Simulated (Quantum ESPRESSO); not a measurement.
PtTe: band-structure run (part 2 of 2)

Continued. System: PtTe (R-3m, 4 atoms in the cell). Method: Kohn-Sham DFT of a periodic cell, r2SCAN, SG15 PBE 1.2, no spin polarisation (Quantum ESPRESSO 7.5); cutoff 952.4 eV, 4×4×4 k-mesh, fermi-dirac of 0.05 eV. The structure derives from an entry of the Crystallography Open Database.

Geometry of the input (Å; fractional positions):
```
1.9816  1.1441  6.6610
-1.9816  1.1441  6.6610
0.0000  -2.2881  6.6610
Pt 0.1297  0.1297  0.1297
Pt 0.8703  0.8703  0.8703
Te 0.4020  0.4020  0.4020
Te 0.5980  0.5980  0.5980
```

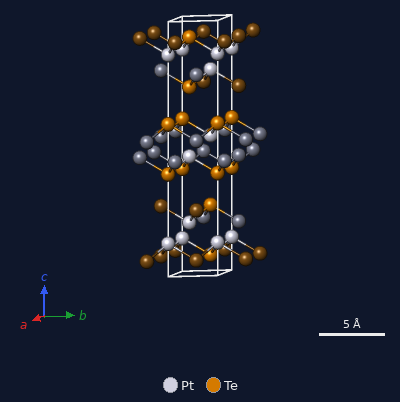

Figure 1. The structure as given in the input (ball-and-stick view of the cell 3 times as large as that of the calculation, set on its symmetry axes, seen slightly off an axis; neighbours outside the cell are drawn fainter). An atom can appear more than once, as a periodic image.

Output, continued:
```
   -86.4065 -86.3892 -39.5661 -39.5570 -39.4609 -39.4122 -39.3155 -39.2499
   -21.9802 -21.9782 -21.9761 -21.9729 -21.9406 -21.9392 -21.9364 -21.9341
   -21.9246 -21.9220   1.6078   2.7718   8.4062   8.9130   9.4724   9.9798
    10.5222  10.7403  11.1547  11.3591  12.6247  12.7683  13.0510  13.3020
    14.4771  15.2707  16.2547  16.8412  18.3845  19.8051  20.9238  22.3370
    23.1313  23.7135  23.9506  25.4101  26.0257

          k =-0.2670-0.1542 0.1059 (  6028 PWs)   bands (ev):

   -86.4065 -86.3892 -39.5661 -39.5570 -39.4609 -39.4122 -39.3155 -39.2499
   -21.9800 -21.9782 -21.9763 -21.9729 -21.9401 -21.9396 -21.9368 -21.9337
   -21.9249 -21.9218   1.6708   2.6626   8.7267   8.9766   9.5194   9.6927
    10.6683  10.7642  11.0837  11.1364  12.3298  12.7706  12.9808  13.1018
    15.1448  15.3642  16.5269  16.8509  18.1014  19.6104  21.0400  22.3089
    22.7860  23.2718  24.7269  25.6535  25.6691

          k =-0.2670 0.7709-0.0530 (  6062 PWs)   bands (ev):

   -86.4017 -86.3939 -39.5793 -39.5426 -39.4988 -39.4027 -39.2842 -39.2586
   -21.9786 -21.9781 -21.9756 -21.9722 -21.9422 -21.9387 -21.9363 -21.9333
   -21.9234 -21.9201   2.4549   2.9095   8.4445   9.1321   9.3736  10.1731
    10.4465  10.6504  11.0840  11.4237  12.3043  12.3904  12.6703  13.0197
    13.4491  13.6025  14.8000  16.6304  18.3723  19.8815  22.0079  22.2474
    23.4590  23.6201  24.3069  26.5160  27.1896

          k =-0.2670 0.4625 0.0000 (  6066 PWs)   bands (ev):

   -86.4017 -86.3939 -39.5793 -39.5426 -39.4988 -39.4027 -39.2843 -39.2586
   -21.9786 -21.9781 -21.9756 -21.9722 -21.9423 -21.9385 -21.9364 -21.9334
   -21.9233 -21.9203   2.3740   3.0148   8.3961   8.9441   9.2615  10.2199
    10.6753  10.7751  11.3062  11.9280  12.1241  12.4132  12.6378  12.9866
    13.1070  13.1461  14.2781  17.2337  18.9724  20.2804  21.9345  22.3418
    22.7326  23.3311  24.1773  25.6899  26.7548

          k = 0.5341-0.3084-0.1059 (  6052 PWs)   bands (ev):

   -86.4017 -86.3939 -39.5738 -39.5538 -39.4909 -39.4056 -39.2825 -39.2596
   -21.9799 -21.9776 -21.9763 -21.9707 -21.9422 -21.9392 -21.9369 -21.9325
   -21.9230 -21.9202   2.4433   2.9571   8.1425   8.4449   9.8865  10.3608
    10.4874  10.8672  11.6930  11.9462  12.0320  12.3352  12.3678  12.9177
    13.0523  13.8864  15.3062  16.5077  17.2580  19.1055  20.3948  24.0965
    24.9914  25.1272  25.2447  25.5144  26.6913

          k = 0.5341-0.6167-0.0530 (  6062 PWs)   bands (ev):

   -86.4017 -86.3939 -39.5793 -39.5426 -39.4988 -39.4027 -39.2842 -39.2586
   -21.9786 -21.9781 -21.9756 -21.9722 -21.9422 -21.9387 -21.9363 -21.9333
   -21.9234 -21.9201   2.4549   2.9095   8.4445   9.1321   9.3736  10.1731
    10.4465  10.6504  11.0840  11.4237  12.3043  12.3904  12.6703  13.0197
    13.4491  13.6025  14.8000  16.6304  18.3723  19.8815  22.0079  22.2474
    23.4590  23.6201  24.3069  26.5160  27.1896

          k = 0.5341 0.3084-0.2118 (  6052 PWs)   bands (ev):

   -86.4017 -86.3939 -39.5738 -39.5538 -39.4909 -39.4056 -39.2825 -39.2597
   -21.9799 -21.9776 -21.9765 -21.9706 -21.9414 -21.9397 -21.9374 -21.9320
   -21.9237 -21.9199   2.6433   2.7252   8.1201   8.8287   9.7493   9.8125
    10.8261  11.1128  11.3409  12.0202  12.1186  12.3763  12.3876  13.1025
    13.2092  13.6793  13.7566  17.6420  19.0232  20.2306  21.0392  21.1915
    21.6738  22.1516  27.3377  27.9448  28.2982

          k = 0.2670 0.1542 0.0530 (  6028 PWs)   bands (ev):

   -86.4065 -86.3892 -39.5661 -39.5570 -39.4609 -39.4122 -39.3155 -39.2499
   -21.9802 -21.9782 -21.9761 -21.9729 -21.9406 -21.9392 -21.9364 -21.9341
   -21.9246 -21.9220   1.6078   2.7718   8.4062   8.9130   9.4724   9.9798
    10.5222  10.7403  11.1547  11.3591  12.6247  12.7683  13.0510  13.3020
    14.4771  15.2707  16.2547  16.8412  18.3845  19.8051  20.9238  22.3370
    23.1313  23.7135  23.9506  25.4101  26.0257

          k = 0.2670-0.1542 0.1059 (  6028 PWs)   bands (ev):

   -86.4065 -86.3892 -39.5661 -39.5570 -39.4609 -39.4122 -39.3155 -39.2499
   -21.9800 -21.9782 -21.9763 -21.9729 -21.9401 -21.9396 -21.9368 -21.9337
   -21.9249 -21.9218   1.6708   2.6626   8.7267   8.9766   9.5194   9.6927
    10.6683  10.7642  11.0837  11.1364  12.3298  12.7706  12.9808  13.1018
    15.1448  15.3642  16.5269  16.8509  18.1014  19.6104  21.0400  22.3089
    22.7860  23.2718  24.7269  25.6536  25.6691

          k = 0.2670 0.7709-0.0530 (  6062 PWs)   bands (ev):

   -86.4017 -86.3939 -39.5793 -39.5426 -39.4988 -39.4027 -39.2842 -39.2586
   -21.9786 -21.9781 -21.9756 -21.9722 -21.9422 -21.9387 -21.9363 -21.9333
   -21.9234 -21.9201   2.4549   2.9095   8.4445   9.1321   9.3736  10.1731
    10.4465  10.6504  11.0840  11.4237  12.3043  12.3904  12.6703  13.0197
    13.4491  13.6025  14.8000  16.6304  18.3723  19.8815  22.0079  22.2474
    23.4590  23.6201  24.3069  26.5160  27.1896

          k = 0.2670 0.4625 0.0000 (  6066 PWs)   bands (ev):

   -86.4017 -86.3939 -39.5793 -39.5426 -39.4988 -39.4027 -39.2843 -39.2586
   -21.9786 -21.9781 -21.9756 -21.9722 -21.9423 -21.9385 -21.9364 -21.9334
   -21.9233 -21.9203   2.3740   3.0148   8.3961   8.9441   9.2615  10.2199
    10.6753  10.7751  11.3062  11.9280  12.1241  12.4132  12.6378  12.9866
    13.1070  13.1461  14.2781  17.2337  18.9724  20.2804  21.9345  22.3418
    22.7326  23.3311  24.1773  25.6899  26.7548

          k = 0.0000 0.3084 0.1059 (  6028 PWs)   bands (ev):

   -86.4065 -86.3892 -39.5661 -39.5570 -39.4609 -39.4122 -39.3155 -39.2499
   -21.9800 -21.9782 -21.9763 -21.9729 -21.9401 -21.9396 -21.9368 -21.9337
   -21.9249 -21.9218   1.6708   2.6626   8.7267   8.9766   9.5194   9.6927
    10.6683  10.7642  11.0837  11.1364  12.3298  12.7706  12.9808  13.1018
    15.1448  15.3642  16.5269  16.8509  18.1014  19.6104  21.0400  22.3089
    22.7860  23.2718  24.7269  25.6536  25.6691

          k = 0.0000 0.0000 0.1589 (  5998 PWs)   bands (ev):

   -86.4095 -86.3862 -39.5577 -39.5577 -39.4194 -39.4194 -39.3555 -39.2469
   -21.9801 -21.9801 -21.9751 -21.9751 -21.9393 -21.9393 -21.9356 -21.9356
   -21.9266 -21.9232   1.1758   2.2464   8.5056   9.3137   9.3137   9.9398
     9.9398  10.3111  11.8568  11.8568  12.9231  12.9231  13.1802  14.2340
    15.8695  15.8695  17.5859  17.5859  17.7143  19.9395  21.1973  22.1524
    22.1524  23.9268  23.9268  24.3082  25.1687

          k =-0.0000 0.9251 0.0000 (  6041 PWs)   bands (ev):

   -86.4065 -86.3892 -39.5661 -39.5570 -39.4609 -39.4122 -39.3154 -39.2499
   -21.9803 -21.9782 -21.9761 -21.9729 -21.9409 -21.9395 -21.9360 -21.9339
   -21.9250 -21.9215   1.8084   2.4732   8.5448   8.9926   9.4210  10.1111
    10.2898  10.7615  11.2955  11.7681  12.4413  12.7365  13.0883  13.9180
    14.0500  14.7888  15.1380  17.5162  18.1099  20.2970  21.0671  22.2887
    23.0398  23.6091  24.1632  25.2633  26.4663

          k =-0.0000 0.6167 0.0530 (  6044 PWs)   bands (ev):

   -86.4017 -86.3939 -39.5738 -39.5538 -39.4909 -39.4056 -39.2825 -39.2596
   -21.9799 -21.9776 -21.9764 -21.9707 -21.9418 -21.9395 -21.9371 -21.9322
   -21.9234 -21.9200   2.5086   2.8758   8.0907   8.6795   9.8073  10.0626
    10.6592  10.9374  11.5661  12.0275  12.0347  12.3707  12.4436  12.9477
    13.1453  13.5245  14.7339  17.0643  17.8796  19.7792  20.4451  22.5890
    23.0261  23.6534  25.9070  26.6989  27.7297

          k = 0.8011-0.1542-0.0530 (  6062 PWs)   bands (ev):

   -86.4017 -86.3939 -39.5793 -39.5426 -39.4988 -39.4027 -39.2842 -39.2586
   -21.9786 -21.9781 -21.9756 -21.9722 -21.9422 -21.9387 -21.9363 -21.9333
   -21.9234 -21.9201   2.4549   2.9095   8.4445   9.1321   9.3736  10.1731
    10.4465  10.6504  11.0840  11.4237  12.3043  12.3904  12.6703  13.0197
    13.4491  13.6025  14.8000  16.6304  18.3723  19.8815  22.0079  22.2474
    23.4590  23.6201  24.3069  26.5160  27.1896

          k = 0.8011-0.4625 0.0000 (  6041 PWs)   bands (ev):

   -86.4065 -86.3892 -39.5661 -39.5570 -39.4609 -39.4122 -39.3154 -39.2499
   -21.9803 -21.9782 -21.9761 -21.9729 -21.9409 -21.9395 -21.9360 -21.9339
   -21.9250 -21.9215   1.8084   2.4732   8.5448   8.9926   9.4210  10.1111
    10.2898  10.7615  11.2955  11.7681  12.4413  12.7365  13.0883  13.9180
    14.0500  14.7888  15.1380  17.5162  18.1099  20.2970  21.0671  22.2887
    23.0398  23.6091  24.1632  25.2633  26.4663

          k = 0.8011 0.4625-0.1589 (  6031 PWs)   bands (ev):

   -86.4065 -86.3892 -39.5661 -39.5570 -39.4609 -39.4122 -39.3154 -39.2499
   -21.9802 -21.9783 -21.9762 -21.9729 -21.9405 -21.9398 -21.9363 -21.9335
   -21.9253 -21.9214   1.9610   2.2779   8.7109   9.4259   9.4623   9.5591
    10.5017  10.7070  11.2602  11.5173  12.1925  12.7403  13.0745  13.2889
    14.8657  14.8872  15.6654  17.5635  17.6406  20.1593  21.6379  22.0125
    22.7731  23.3887  23.7407  25.5286  26.4192

          k = 0.8011 0.1542-0.1059 (  6066 PWs)   bands (ev):

   -86.4017 -86.3939 -39.5793 -39.5426 -39.4988 -39.4027 -39.2842 -39.2586
   -21.9785 -21.9781 -21.9757 -21.9723 -21.9422 -21.9389 -21.9361 -21.9332
   -21.9237 -21.9199   2.6286   2.7122   8.4794   9.3817   9.6147  10.0512
    10.1990  10.5185  10.8741  11.0498  12.3189  12.3734  12.7999  13.0237
    13.9301  13.9529  15.4999  15.9781  17.7324  19.0087  22.6763  23.1015
    23.5080  23.5284  24.7323  25.4801  26.8903

          k = 0.5341 0.0000 0.0000 (  6066 PWs)   bands (ev):

   -86.4017 -86.3939 -39.5793 -39.5426 -39.4988 -39.4027 -39.2843 -39.2586
   -21.9786 -21.9781 -21.9756 -21.9722 -21.9423 -21.9385 -21.9364 -21.9334
   -21.9233 -21.9203   2.3740   3.0148   8.3961   8.9441   9.2615  10.2199
    10.6753  10.7751  11.3062  11.9280  12.1241  12.4132  12.6378  12.9866
    13.1070  13.1461  14.2781  17.2337  18.9724  20.2804  21.9345  22.3418
    22.7326  23.3311  24.1773  25.6899  26.7548

          k = 0.5341-0.3084 0.0530 (  6044 PWs)   bands (ev):

   -86.4017 -86.3939 -39.5738 -39.5538 -39.4909 -39.4056 -39.2825 -39.2596
   -21.9799 -21.9776 -21.9764 -21.9707 -21.9418 -21.9395 -21.9371 -21.9322
   -21.9234 -21.9200   2.5086   2.8758   8.0907   8.6795   9.8073  10.0626
    10.6592  10.9374  11.5661  12.0275  12.0347  12.3707  12.4436  12.9477
    13.1453  13.5245  14.7339  17.0643  17.8796  19.7792  20.4451  22.5890
    23.0261  23.6534  25.9070  26.6989  27.7297

          k = 0.5341 0.6167-0.1059 (  6066 PWs)   bands (ev):

   -86.4017 -86.3939 -39.5793 -39.5426 -39.4988 -39.4027 -39.2842 -39.2586
   -21.9785 -21.9781 -21.9757 -21.9723 -21.9422 -21.9389 -21.9361 -21.9332
   -21.9237 -21.9199   2.6286   2.7122   8.4794   9.3817   9.6147  10.0512
    10.1990  10.5185  10.8741  11.0498  12.3189  12.3734  12.7999  13.0237
    13.9301  13.9529  15.4999  15.9781  17.7324  19.0087  22.6763  23.1015
    23.5080  23.5284  24.7323  25.4801  26.8903

          k = 0.5341 0.3084-0.0530 (  6044 PWs)   bands (ev):

   -86.4017 -86.3939 -39.5738 -39.5538 -39.4909 -39.4056 -39.2825 -39.2596
   -21.9799 -21.9776 -21.9764 -21.9707 -21.9418 -21.9395 -21.9371 -21.9322
   -21.9234 -21.9200   2.5086   2.8758   8.0907   8.6795   9.8073  10.0626
    10.6592  10.9374  11.5661  12.0275  12.0347  12.3707  12.4436  12.9477
    13.1453  13.5245  14.7339  17.0643  17.8796  19.7792  20.4451  22.5890
    23.0261  23.6534  25.9070  26.6989  27.7297

          k =-0.5341-0.3084-0.1059 (  6052 PWs)   bands (ev):

   -86.4017 -86.3939 -39.5738 -39.5538 -39.4909 -39.4056 -39.2825 -39.2596
   -21.9799 -21.9776 -21.9763 -21.9707 -21.9422 -21.9392 -21.9369 -21.9325
   -21.9230 -21.9202   2.4433   2.9571   8.1425   8.4449   9.8865  10.3608
    10.4874  10.8672  11.6930  11.9462  12.0320  12.3352  12.3678  12.9177
    13.0523  13.8864  15.3062  16.5077  17.2580  19.1055  20.3948  24.0965
    24.9914  25.1272  25.2447  25.5144  26.6910

          k =-0.5341-0.6167-0.0530 (  6062 PWs)   bands (ev):

   -86.4017 -86.3939 -39.5793 -39.5426 -39.4988 -39.4027 -39.2842 -39.2586
   -21.9786 -21.9781 -21.9756 -21.9722 -21.9422 -21.9387 -21.9363 -21.9333
   -21.9234 -21.9201   2.4549   2.9095   8.4445   9.1321   9.3736  10.1731
    10.4465  10.6504  11.0840  11.4237  12.3043  12.3904  12.6703  13.0197
    13.4491  13.6025  14.8000  16.6304  18.3723  19.8815  22.0079  22.2474
    23.4590  23.6201  24.3069  26.5160  27.1898

          k =-0.5341 0.3084-0.2118 (  6052 PWs)   bands (ev):

   -86.4017 -86.3939 -39.5738 -39.5538 -39.4909 -39.4056 -39.2825 -39.2597
   -21.9799 -21.9776 -21.9765 -21.9706 -21.9414 -21.9397 -21.9374 -21.9320
   -21.9237 -21.9199   2.6433   2.7252   8.1201   8.8287   9.7493   9.8125
    10.8261  11.1128  11.3409  12.0202  12.1186  12.3763  12.3876  13.1025
    13.2092  13.6793  13.7566  17.6420  19.0232  20.2306  21.0392  21.1915
    21.6738  22.1516  27.3377  27.9448  28.2983

          k =-0.8011-0.1542-0.0530 (  6062 PWs)   bands (ev):

   -86.4017 -86.3939 -39.5793 -39.5426 -39.4988 -39.4027 -39.2842 -39.2586
   -21.9786 -21.9781 -21.9756 -21.9722 -21.9422 -21.9387 -21.9363 -21.9333
   -21.9234 -21.9201   2.4549   2.9095   8.4445   9.1321   9.3736  10.1731
    10.4465  10.6504  11.0840  11.4237  12.3043  12.3904  12.6703  13.0197
    13.4491  13.6025  14.8000  16.6304  18.3723  19.8815  22.0079  22.2474
    23.4590  23.6201  24.3069  26.5160  27.1896

          k =-0.8011-0.4625 0.0000 (  6041 PWs)   bands (ev):

   -86.4065 -86.3892 -39.5661 -39.5570 -39.4609 -39.4122 -39.3154 -39.2499
   -21.9803 -21.9782 -21.9761 -21.9729 -21.9409 -21.9395 -21.9360 -21.9339
   -21.9250 -21.9215   1.8084   2.4732   8.5448   8.9926   9.4210  10.1111
    10.2898  10.7615  11.2955  11.7681  12.4413  12.7365  13.0883  13.9180
    14.0500  14.7888  15.1380  17.5162  18.1099  20.2970  21.0671  22.2887
    23.0398  23.6091  24.1632  25.2633  26.4663

          k =-0.8011 0.4625-0.1589 (  6031 PWs)   bands (ev):

   -86.4065 -86.3892 -39.5661 -39.5570 -39.4609 -39.4122 -39.3154 -39.2499
   -21.9802 -21.9783 -21.9762 -21.9729 -21.9405 -21.9398 -21.9363 -21.9335
   -21.9253 -21.9214   1.9610   2.2779   8.7109   9.4259   9.4623   9.5591
    10.5017  10.7070  11.2602  11.5173  12.1925  12.7403  13.0745  13.2889
    14.8657  14.8872  15.6654  17.5635  17.6406  20.1593  21.6379  22.0125
    22.7731  23.3887  23.7407  25.5286  26.4192

          k =-0.8011 0.1542-0.1059 (  6066 PWs)   bands (ev):

   -86.4017 -86.3939 -39.5793 -39.5426 -39.4988 -39.4027 -39.2842 -39.2586
   -21.9785 -21.9781 -21.9757 -21.9723 -21.9422 -21.9389 -21.9361 -21.9332
   -21.9237 -21.9199   2.6286   2.7122   8.4794   9.3817   9.6147  10.0512
    10.1990  10.5185  10.8741  11.0498  12.3189  12.3734  12.7999  13.0237
    13.9301  13.9529  15.4999  15.9781  17.7324  19.0087  22.6763  23.1015
    23.5080  23.5284  24.7323  25.4801  26.8903

          k = 0.0000-0.6167-0.2118 (  6052 PWs)   bands (ev):

   -86.4017 -86.3939 -39.5738 -39.5538 -39.4909 -39.4056 -39.2825 -39.2597
   -21.9799 -21.9776 -21.9765 -21.9706 -21.9414 -21.9397 -21.9374 -21.9320
   -21.9237 -21.9199   2.6433   2.7252   8.1201   8.8287   9.7493   9.8125
    10.8261  11.1128  11.3409  12.0202  12.1186  12.3763  12.3876  13.1025
    13.2092  13.6793  13.7566  17.6420  19.0232  20.2306  21.0392  21.1915
    21.6738  22.1516  27.3377  27.9448  28.2983

          k = 0.0000-0.9251-0.1589 (  6031 PWs)   bands (ev):

   -86.4065 -86.3892 -39.5661 -39.5570 -39.4609 -39.4122 -39.3154 -39.2499
   -21.9802 -21.9783 -21.9762 -21.9728 -21.9405 -21.9398 -21.9363 -21.9335
   -21.9253 -21.9214   1.9610   2.2779   8.7109   9.4259   9.4623   9.5591
    10.5017  10.7070  11.2602  11.5173  12.1925  12.7403  13.0745  13.2889
    14.8657  14.8872  15.6654  17.5635  17.6406  20.1593  21.6379  22.0125
    22.7731  23.3887  23.7407  25.5286  26.4192

          k =-0.0000 0.0000-0.3178 (  6028 PWs)   bands (ev):

   -86.4095 -86.3862 -39.5577 -39.5577 -39.4194 -39.4194 -39.3555 -39.2469
   -21.9801 -21.9801 -21.9751 -21.9751 -21.9396 -21.9396 -21.9353 -21.9353
   -21.9270 -21.9228   1.5950   1.6995   9.3227   9.3308   9.3308   9.9060
     9.9060   9.9504  11.8617  11.8617  12.9293  12.9293  13.2158  13.3112
    16.2170  16.2170  17.0899  17.0899  18.5731  19.9175  20.4074  22.3556
    22.3556  24.0412  24.0412  25.0701  25.9510

     the Fermi energy is    15.0158 ev

!    total energy              =    -833.18479910 Ry
     estimated scf accuracy    <          4.9E-10 Ry
     smearing contrib. (-TS)   =      -0.00086692 Ry
     internal energy E=F+TS    =    -833.18393219 Ry

     The total energy is F=E-TS. E is the sum of the following terms:
     one-electron contribution =    -395.67315202 Ry
     hartree contribution      =     220.22203296 Ry
     xc contribution           =     -82.02449386 Ry
     ewald contribution        =    -575.70831926 Ry

     convergence has been achieved in  14 iterations

     Forces acting on atoms (cartesian axes, Ry/au):

     atom    1 type  1   force =     0.00000024   -0.00000016    0.01379137
     atom    2 type  1   force =    -0.00000012   -0.00000013   -0.01380070
     atom    3 type  2   force =    -0.00000014    0.00000011   -0.02016555
     atom    4 type  2   force =     0.00000002    0.00000018    0.02017487

     Total force =     0.034559     Total SCF correction =     0.000072

     Computing stress (Cartesian axis) and pressure

          total   stress  (Ry/bohr**3)                   (kbar)     P=       25.92
   0.00015530   0.00000000  -0.00000000           22.84        0.00       -0.00
   0.00000000   0.00015530   0.00000000            0.00       22.84        0.00
  -0.00000000   0.00000000   0.00021794           -0.00        0.00       32.06

=------------------------------------------------------------------------------=
   JOB DONE.
=------------------------------------------------------------------------------=
```

Summary:

```tsv
quantity	value
outcome	converged
space group (tolerance 0.01 Å)	R-3m (166)
electrons treated	68
free energy	−11336.0567 eV
Fermi energy	15.016 eV
gap on the k-point mesh	none (metallic)
pressure	2.59 GPa
largest force (length of the vector)	0.519 eV/Å
hardware	4 threads of Intel Xeon @ 2.50GHz (Skylake/Cascade Lake), 96 GiB of memory available, shared host
wall time	22 min (CPU time 88 min)
peak memory	0.68 GiB
```

Notes:

Further notes kept with the run: potentials made for another functional; eigenvalues not converged. Points of doubt noted for this run: coarse mesh; potentials made for another functional. Spin–orbit coupling is left out, which matters for Pt.
